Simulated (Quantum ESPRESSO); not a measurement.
## PbI₂: 7 runs along one coordinate

System: PbI₂ (P-3m1, 3 atoms in the cell).
Method: Kohn-Sham DFT of a periodic cell, PBE, SSSP 1.3 efficiency PBE, no spin polarisation (Quantum ESPRESSO 7.5).

The 7 runs differ only in the geometry, by an even scaling of the cell at fixed fractional positions. The structure derives from an entry of the Crystallography Open Database.

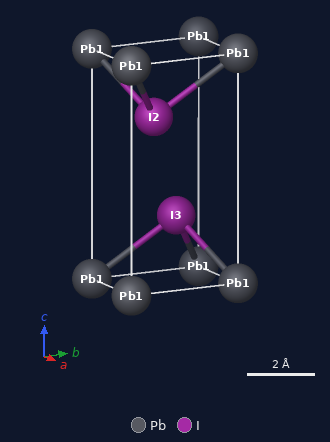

Figure 1. The structure of run 4 (ball-and-stick view of the cell of the calculation, seen slightly off an axis; atoms are numbered from 1 in the order of the input).

## Input of run 4
```
&CONTROL
  calculation = 'scf'
  prefix = 'pwscf'
  outdir = './tmp'
  pseudo_dir = './pseudo'
  tprnfor = .true.
  tstress = .true.
  disk_io = 'nowf'
/
&SYSTEM
  ibrav = 0
  nat = 3
  ntyp = 2
  ecutwfc = 55
  ecutrho = 440
  nbnd = 21
  occupations = 'smearing'
  smearing = 'fd'
  degauss = 0.00367493
/
&ELECTRONS
  conv_thr = 6d-10
  electron_maxstep = 120
  mixing_beta = 0.5
/
ATOMIC_SPECIES
Pb   207.2000 Pb.pbe-dn-kjpaw_psl.0.2.2.UPF
I    126.9045 I.pbe-n-kjpaw_psl.0.2.UPF
CELL_PARAMETERS angstrom
   4.5550000000    0.0000000000    0.0000000000
  -2.2775000000    3.9447457142    0.0000000000
   0.0000000000    0.0000000000    6.9770000000
ATOMIC_POSITIONS crystal
Pb     0.0000000000    0.0000000000    0.0000000000
I      0.6666666667    0.3333333333    0.7350000000
I      0.3333333333    0.6666666667    0.2650000000
K_POINTS automatic
7 7 4 0 0 0
```

Command:
```bash
OMP_NUM_THREADS=1 pw.x -in pw.in > pw.out
```

Run 3 differs from it as follows:
```diff
-   4.5550000000    0.0000000000    0.0000000000
-  -2.2775000000    3.9447457142    0.0000000000
-   0.0000000000    0.0000000000    6.9770000000
+   4.5244286091    0.0000000000    0.0000000000
+  -2.2622143045    3.9182701130    0.0000000000
+   0.0000000000    0.0000000000    6.9301730857
```

## Results, with one run withheld

| run | volume per atom (Å³) | free energy per atom, from the lowest run given (meV) | pressure (GPa) | gap on the mesh (eV) |
| --- | --- | --- | --- | --- |
| 1 | 39.281 | 59.44 | 3.96 | 2.15 |
| 2 | 40.117 | 40.67 | 3.14 | 2.18 |
| 3 | 40.953 | ? | ? | ? |
| 4 | 41.788 | 14.88 | 1.75 | 2.22 |
| 5 | 42.624 | 7.08 | 1.15 | 2.24 |
| 6 | 43.460 | 2.22 | 0.62 | 2.25 |
| 7 | 44.296 | 0.00 | 0.14 | 2.26 |

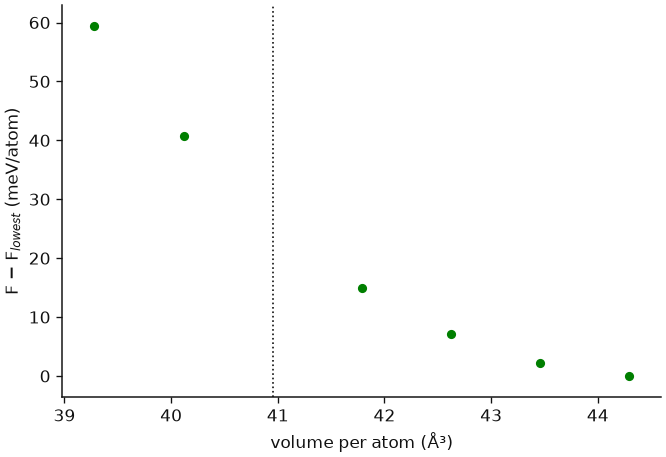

Figure 2. Free energy per atom of the runs given; the dotted line marks run 3.

Estimate the energy of run 3 from the others.

A cubic polynomial in V^(−2/3) (the Birch–Murnaghan form), fitted to the 6 runs given, misses them by under 0.01 meV per atom. With x = V^(−2/3) − 0.08294 Å⁻², it reads F = 14.031 + 8226.8 x + 1.2041e+06 x² + 4.4384e+06 x³ (meV per atom). At run 3 it gives 25.95 meV per atom, and the run itself gives 25.96. The slope of the fit gives a pressure −dF/dV of 2.46 GPa there, and the run prints 2.41 GPa. The two needn't agree exactly: the fit is approximate, and the printed stress is taken on a finite basis. The fit has no minimum inside this range. The gap on the mesh goes, without turning, from 2.15 eV in run 1 to 2.26 eV in run 7; run 3 has 2.20 eV. These are gaps of this functional on this mesh, which can miss the band edges; they aren't the measured gap.

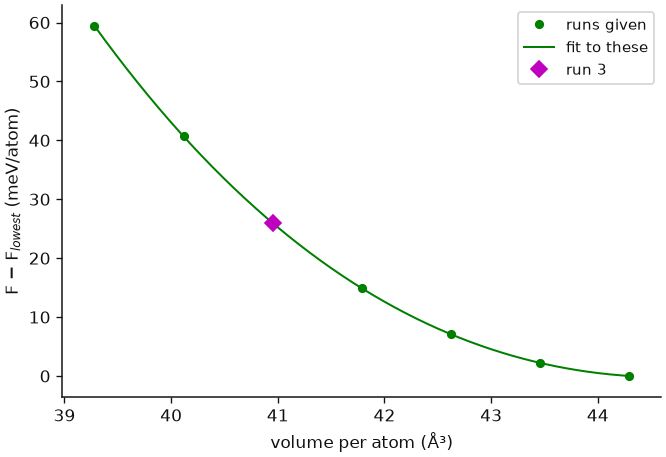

Figure 3. The fit and the withheld run.

## Some lines of the output (run 3)
```
[...]
     total energy              =   -1628.50690914 Ry
     total energy              =   -1628.51845301 Ry
     total energy              =   -1628.52235264 Ry
     total energy              =   -1628.52296286 Ry
     total energy              =   -1628.52300858 Ry
     total energy              =   -1628.52302609 Ry
     total energy              =   -1628.52302629 Ry
     total energy              =   -1628.52302634 Ry
     total energy              =   -1628.52302635 Ry
     the Fermi energy is     5.2789 ev
!    total energy              =   -1628.52302635 Ry
     The total energy is F=E-TS. E is the sum of the following terms:
     Computing stress (Cartesian axis) and pressure
          total   stress  (Ry/bohr**3)                   (kbar)     P=       24.06
```

Notes: Spin–orbit coupling is left out, which matters for Pb.

Timing: 7 timed runs behind this (PBE single point; inputs of 3 atoms) took 76 s to 1.9 min of wall time each (median 1.7 min), on one thread of Arm Neoverse V1. The hosts were shared with other jobs.
